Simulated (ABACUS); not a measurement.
## A series of single points on Ag

System: Ag (1 atom in the cell).
Method: Kohn-Sham DFT of a periodic cell, PBE, PseudoDojo NC SR 0.4.1 PBE standard, no spin polarisation (ABACUS 3.10.1).

The 7 runs differ only in the geometry, by an even scaling of the cell at fixed fractional positions. The structure derives from a Materials Project entry.

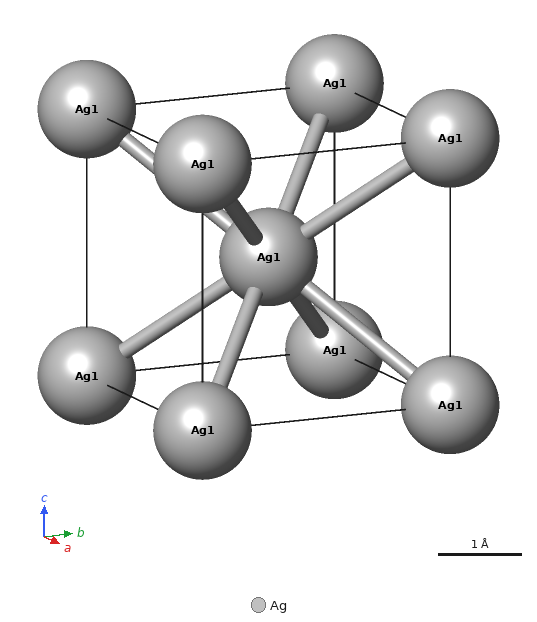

Figure 1. The structure of run 4 (ball-and-stick view of the cell 2 times as large as that of the calculation, set on its symmetry axes, seen at an oblique angle; atoms are numbered from 1 in the order of the input).

### Input file of run 4
```
INPUT_PARAMETERS
suffix              Ag
calculation         scf
basis_type          pw
pseudo_dir          ./
symmetry            1
dft_functional      pbe
ecutwfc             82
pseudo_rcut         10
nspin               1
nbands              14
ks_solver           dav
smearing_method     fd
smearing_sigma      0.00367493
scf_thr             1e-08
scf_nmax            100
mixing_type         broyden
mixing_beta         0.7
cal_force           1
cal_stress          1
kpar                4
```

### File STRU of run 4
```
ATOMIC_SPECIES
Ag 107.8682 Ag.upf

LATTICE_CONSTANT
1.8897261246

LATTICE_VECTORS
-1.6556540000 1.6556540000 1.6556540000
1.6556540000 -1.6556540000 1.6556540000
1.6556540000 1.6556540000 -1.6556540000

ATOMIC_POSITIONS
Direct

Ag
0.0
1
0.0000000000 0.0000000000 0.0000000000 1 1 1
```

### File KPT of run 4
```
K_POINTS
0
Gamma
11 11 11 0 0 0
```

Command:
```bash
OMP_NUM_THREADS=1 mpirun -np 4 abacus > log
```

Lattice vectors (Å) and fractional positions of run 4:
```
  -1.655654    1.655654    1.655654
   1.655654   -1.655654    1.655654
   1.655654    1.655654   -1.655654
Ag  0.000000  0.000000  0.000000
```

Run 5 differs from it as follows:
```diff
--1.6556540000 1.6556540000 1.6556540000
-1.6556540000 -1.6556540000 1.6556540000
-1.6556540000 1.6556540000 -1.6556540000
+-1.6666189156 1.6666189156 1.6666189156
+1.6666189156 -1.6666189156 1.6666189156
+1.6666189156 1.6666189156 -1.6666189156
```

### Results, with one run withheld

| run | volume per atom (Å³) | free energy per atom, from the lowest run given (meV) | pressure (GPa) |
| --- | --- | --- | --- |
| 1 | 17.065 | 14.78 | 5.37 |
| 2 | 17.428 | 4.97 | 2.98 |
| 3 | 17.791 | 0.26 | 0.88 |
| 4 | 18.154 | 0.00 | −0.95 |
| 5 | 18.517 | ? | ? |
| 6 | 18.880 | 10.63 | −3.94 |
| 7 | 19.243 | 20.60 | −5.15 |

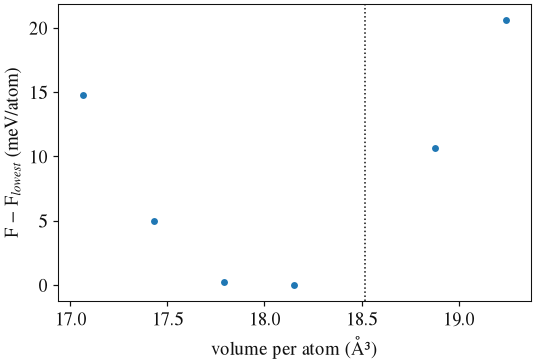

Figure 2. Free energy per atom of the runs given; the dotted line marks run 5.

What should run 5 give?

A cubic polynomial in V^(−2/3) (the Birch–Murnaghan form), fitted to the 6 runs given, misses them by under 0.01 meV per atom. With x = V^(−2/3) − 0.14524 Å⁻², it reads F = −0.31537 − 419.44 x + 5.3325e+05 x² + 3.1822e+06 x³ (meV per atom). At run 5 it gives 3.62 meV per atom, and the run itself gives 3.61. The slope of the fit gives a pressure −dF/dV of −2.38 GPa there, and the run prints −2.54 GPa. The two needn't agree exactly: the fit is approximate, and the printed stress carries an error of its own. The fit has its minimum at 17.993 Å³ per atom, where V d²F/dV² gives 90.1 GPa: the bulk modulus at this level, since symmetry fixes the shape and the positions.

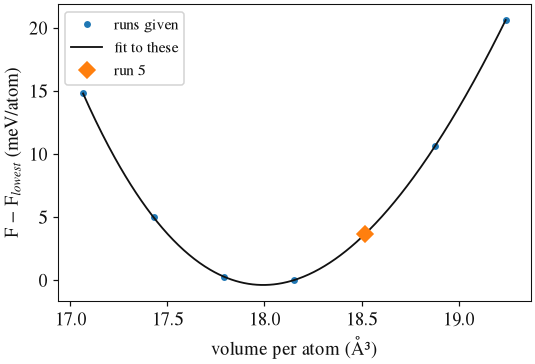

Figure 3. The fit and the withheld run.

### Some lines of the output (run 5)
```
[...]
                          Volume (Bohr^3) = 124.958
                             Volume (A^3) = 18.5169
 E_Fermi        1.1809553219         16.0677214613
 E_Fermi        1.1357472776         15.4526344639
 E_Fermi        1.1504765574         15.6530365959
 E_Fermi        1.1487853884         15.6300270616
 E_Fermi        1.1485083965         15.6262583938
 E_Fermi        1.1485227146         15.6264532012
 E_KS(sigma->0) -310.0359690823      -4218.2557644715
 E_Fermi        1.1485264015         15.6265033643
 final etot is -4218.257426 eV
 EFERMI = 15.626503364 eV
 TOTAL-PRESSURE: -25.447960 KBAR
 !FINAL_ETOT_IS -4218.2574259926859668 eV
```

Cost: 7 timed runs behind this (PBE equation of state) needed 2.7 to 3.1 s of wall time each (median 2.9 s), on 4 MPI ranks of Intel Xeon Platinum 8488C (Sapphire Rapids). The hosts were shared, so the times are rough.
